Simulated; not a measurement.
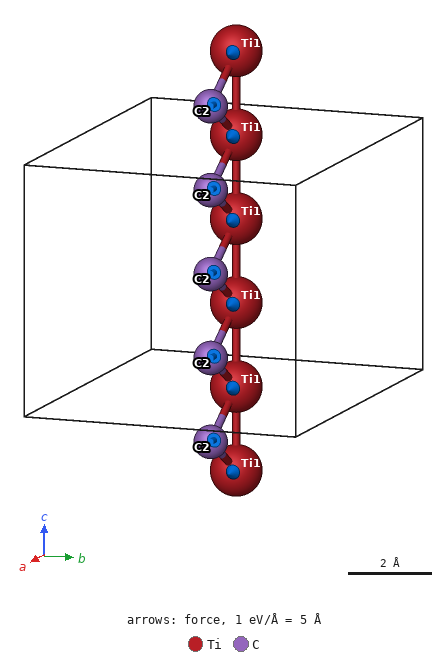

Starting geometry of a wire of composition TiC with the computed forces as blue arrows. Style: ball-and-stick. Shown: the 3 repeat of the cell, with the vacuum cut short, slightly off an axis.

Case: strip chain of atoms.

Level of theory: DFT PBE, scalar-relativistic, plane waves, PAW. Set-up: plane-wave cutoff 420 eV; k-point mesh 1 × 1 × 31; occupations gaussian; smearing width 0.05 eV; collinear spin; cell relaxed at fixed a, b, alpha, beta, gamma; force threshold 0.01 eV/Å; at most 45 steps.

Q: What follows when this structure is relaxed?

A: It isn't relaxed: the largest force vector, on Ti atoms, is 0.11 eV/Å. The atoms end up moving mostly along the starting forces (cosine between the two patterns 1.00). The energy falls by 1.505 eV per cell of the calculation in 17 accepted moves (20 points after the start). The largest force component goes from 0.11 to under 0.0001 eV/Å. At 3 points the geometry stayed and the basis and grid were re-selected for the new cell (energy shift of 0.294 eV per cell of the calculation at most each time). The largest moves relative to the layer's centre, 0.36 Å, are those of Ti1 and C2. By element the largest moves are Ti 0.36 Å, C 0.36 Å. Along the periodic axis the drawn cell goes c 6.200 → 9.194 Å (+48.3 %). Among the contacts that change: C2–C2 2.067 → 3.065 Å, Ti1–Ti1 2.067 → 3.065 Å, Ti1–C2 2.036 → 1.853 Å. Among the angles between lasting bonds that change: C2–Ti1–C2 61.0° → 111.5°, Ti1–C2–Ti1 61.0° → 111.5°, Ti1–Ti1–C2 120.5° → 145.8°. The program noted that the starting moments weren't kept. The run took 9.3 min on 2 threads of Intel(R) Xeon(R) Processor @ 2.50GHz (Skylake/Cascade Lake), with other jobs on the host, peak memory 0.62 GiB.

Limits of the set-up: the k-point mesh is coarse for a cell with partly filled bands.
